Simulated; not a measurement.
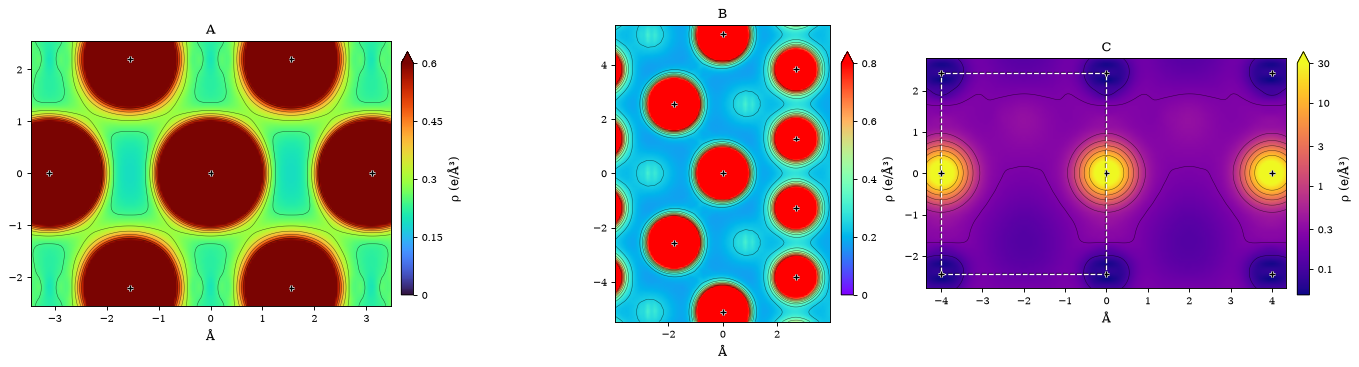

The valence electron density of 3 systems, each on a plane through atoms (crosses mark nuclei in the plane).

Level of theory: DFT PBEsol, scalar-relativistic, plane waves, PAW.

System 1: Al$_{3}$Ni$_{2}$, the (100) plane of the conventional cell. Space group P-3m1; a cell that goes back to a database of computed crystals (as listed there, or changed since), not necessarily the ambient phase; computed without spin polarisation.

```yaml
crystal:
  lattice:
    - [4.00314, 0.00000, 0.00000]
    - [-2.00157, 3.46682, 0.00000]
    - [0.00000, 0.00000, 4.85946]
  atoms:
    - { symbol: Al, position: [0.00000, 0.00000, 0.00000] }
    - { symbol: Al, position: [0.33333, 0.66667, 0.64778] }
    - { symbol: Al, position: [0.66667, 0.33333, 0.35222] }
    - { symbol: Ni, position: [0.33333, 0.66667, 0.14557] }
    - { symbol: Ni, position: [0.66667, 0.33333, 0.85443] }
```

System 2: HfCo, the (11̄0) plane of the conventional cell. Space group Pm-3m; computed without spin polarisation.

```
Hf Co
1.0
     3.11590    0.00000    0.00000
     0.00000    3.11590    0.00000
     0.00000    0.00000    3.11590
Hf Co
1 1
Cartesian
  1.5579 1.5579 1.5579
  0.0000 0.0000 0.0000
```

System 3: HfZn$_{2}$, the (011) plane of the conventional cell. Space group Fd-3m.

**Match each panel to its system.**

Panel A is system 2, HfCo: the plane holds Hf and Co. Hf–Co (2.70 Å): ρ is about 0.29 e/Å³ halfway. Panel B is system 3, HfZn$_{2}$: the plane holds Hf and Zn. Zn–Zn (2.56 Å): ρ at the midpoint is about 0.28 e/Å³. Panel C is system 1, Al$_{3}$Ni$_{2}$: the plane holds Al and Ni. Al–Ni (2.44 Å): the density is about 0.37 e/Å³ at the midpoint.

Cost: 3 timed runs behind this (inputs of 2 to 6 atoms) took 13 to 71 s of wall time each, on one thread of various Arm Neoverse and Intel Xeon processors. Launch command: `dft run input.yaml --threads 1 --pin off --max-ram 2560MiB --backend cpu --events-out ev --progress --plain --runs-dir out`. The hosts were shared, and the program was a development build.
